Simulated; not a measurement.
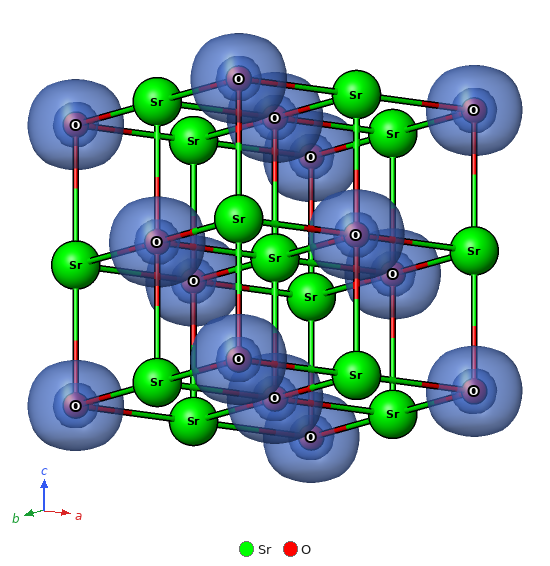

SrO. Isosurface of the electron localisation function at 0.75 (blue), seen at an oblique angle. Core shells and regions of very low density are left out. Sticks mark near contacts.

Space group Fm-3m.

All numbers below come from an electronic-structure code, DFT PBE, spin-orbit coupling, plane waves, PAW.

Core electrons are frozen (PAW), and the valence fields are smoothed inside the atomic spheres.

Identify the bonds, lone pairs and shells in this picture.

Answer. At this value the surface marks out four regions wrapped around O (the valence shell of each), counted in one cell of 8 atoms. Regions shared between cells count once.

Values along the shortest contacts:
Sr–O (2.60 Å): the ELF is about 0.10 at the midpoint; a closed-shell, largely ionic contact.

Metal or insulator at this level of theory?

Answer. It is gapped, with a Kohn–Sham gap of 3.3 eV on the k-point mesh (the band edges may lie off the mesh, which would make the gap smaller).

Cost: the PBE single point with spin-orbit coupling behind this (2 atoms in its input) took 13 s of wall time on one thread of Arm Neoverse V1, with a peak memory of 0.34 GiB. The host was shared, so the time is rough. The program was a development build.
